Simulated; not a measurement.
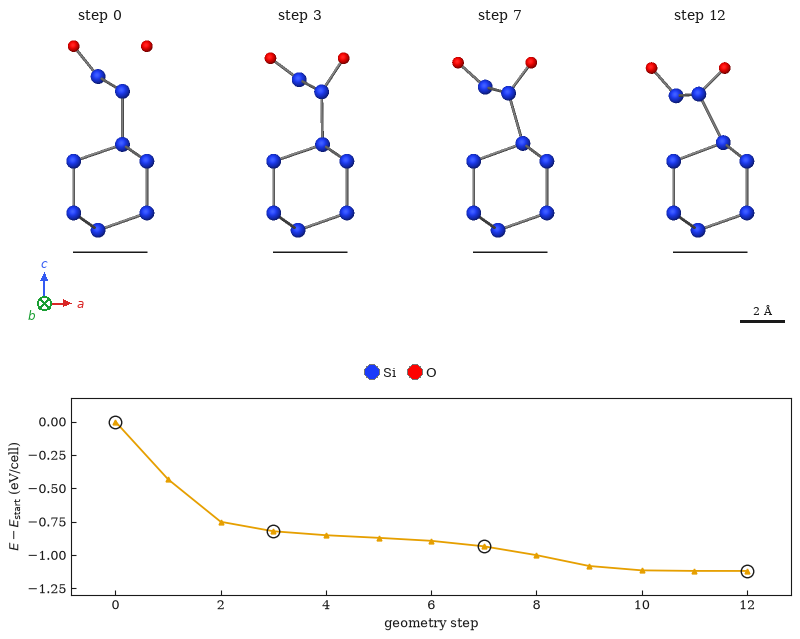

Frames of a constrained relaxation of a slab of composition Si6O (cut from the Fd-3m phase), marked on the history of the run. Style: ball-and-stick. Shown: the 1 × 2 repeat of the cell, outlined in the plane, without the vacuum, along the b axis.

Case: O put at a bridge Si-Si site. The slab is the (1 1 1) face of Si with O on it. 3 atoms are held fixed.

All numbers below come from DFT PBEsol, scalar-relativistic, plane waves, PAW.

The input:
```yaml
crystal:
  lattice:
    - [3.8417168278, 0.0, 0.0]
    - [-1.9208584139, 3.327024367, 0.0]
    - [0.0, 0.0, 26.0576844733]
  atoms:
    - { symbol: Si, position: [0.3333333333, 0.6666666667, 0.3261993601] }
    - { symbol: Si, position: [0.0, 0.0, 0.3562936366] }
    - { symbol: Si, position: [0.0, 0.0, 0.4465764664] }
    - { symbol: Si, position: [0.6666666667, 0.3333333333, 0.4759187077] }
    - { symbol: Si, position: [0.6666666667, 0.3333333333, 0.5684832977] }
    - { symbol: Si, position: [0.3333333333, 0.6666666667, 0.5943515468] }
    - { symbol: O, position: [0.0, 0.5, 0.6473109723], spin: 2.0 }
basis:
  ecutwfc: 420
kpoints:
  mp_grid: { grid: [9, 9, 1] }
hamiltonian:
  xc: pbesol
scf:
  occupations: { method: gaussian, width: 0.05 }
output:
  forces: true
  eigenvalues: true
  populations: true
  write_density: true
  write_potential: true
  elf: true
  volumetric_format: npy
magnetization:
  spin_polarized: true
relax:
  adjacent_minimum: "off"
  f_tol: 0.03
  max_steps: 70
  constraints: [{ sites: [0, 1, 2] }]
efield:
  axis: 3
  dipole_correction: true
  ramp_width: 0.04
```

Command:
```bash
dft run input.yaml --threads 1 --pin off --max-ram 2560MiB --backend cpu --events-out ev --progress --plain --runs-dir out
```

Describe the path.

Answer. The atom that moves furthest is O7 (1.41 Å at 45° to the normal (−c side)). Largest moves by element: O 1.41 Å, Si 1.33 Å. The cell doesn't change. Near-neighbour distances that change, for instance: Si4–Si6 3.800 → 2.433 Å, Si5–O7 2.334 → 1.670 Å, Si5–Si6 2.318 → 2.183 Å, Si6–O7 1.770 → 1.686 Å. New near contacts form: Si5–O7 (2.33 → 1.67 Å). Among the angles between lasting bonds that change: Si4–Si5–Si6 106.9° → 61.3°, Si3–Si4–Si5 109.0° → 83.9°, Si5–Si6–O7 121.8° → 106.6°. Over 12 geometry steps the energy falls by 1.119 eV per cell of the calculation. The largest force component left free by the constraints goes from 3.7 to 0.0087 eV/Å. The program noted that the starting moments weren't kept. The run took 9 min on 1 thread of Intel(R) Xeon(R) 6975P-C (Granite Rapids), on a shared host, peak memory 0.87 GiB. From step 0 to 3: O7 moves most (0.57 Å), energy −0.821 eV per cell of the calculation. From step 3 to 7: Si6 moves most (0.72 Å), energy −0.113 eV per cell of the calculation. From step 7 to 12: Si6 moves most (0.58 Å), energy −0.185 eV per cell of the calculation.

Limits of the set-up: the periodic images lie only 3.8 Å apart, so the values are limited by the cell's size.
